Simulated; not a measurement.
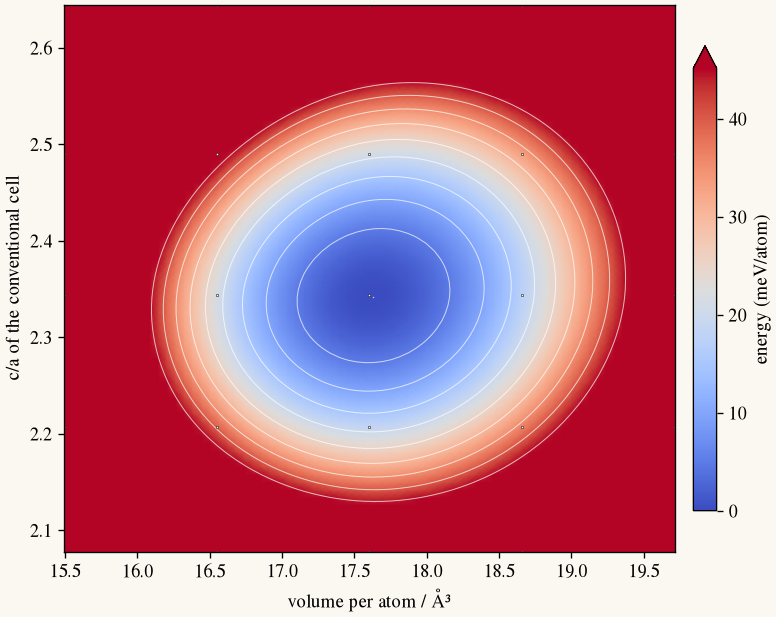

ZrGa3 (I4/mmm, No. 139; 4 atoms in the cell). The energy is mapped over volume and the cell's shape. The first coordinate is: volume per atom; the second: c/a of the conventional cell. Nothing is relaxed (symmetry fixes all fractional coordinates). The grid has 5 × 5 points. Points are written as (first, second). Energies: meV/atom, counted from the lowest grid point. These are results of an electronic-structure code, DFT PBE, scalar-relativistic, plane waves, PAW, not measurements. Settings: cutoff 420 eV, k-mesh 16×16×16, gaussian smearing 0.15 eV, no spin polarisation.

The picture shows a smooth colour map with a few white contour lines, dots at the grid points, one colour for all values above the top of the scale. Between grid points the surface is interpolated.

Question: Estimate the position of the minimum and the force constants in these coordinates.

Answer: The interpolated minimum is at volume per atom ≈ 17.60 Å³, c/a of the conventional cell ≈ 2.344. The curvatures there are about 0.14 eV/(Å³)² and 8.1 eV, with a cross term of about −0.09 eV/Å³ (per cell of 4 atoms). Round the minimum the two coordinates are weakly coupled (coupling −0.08 in units of the two stiffnesses).

The run behind this (4 atoms in its input) needed 17 min (wall time) on 2 threads of Arm Neoverse N1. The command was `dft run input.yaml --threads 2 --pin off --max-ram 4096MiB --backend cpu --events-out ev --progress --plain --runs-dir out`. The host was shared with other jobs. The program was a development build.
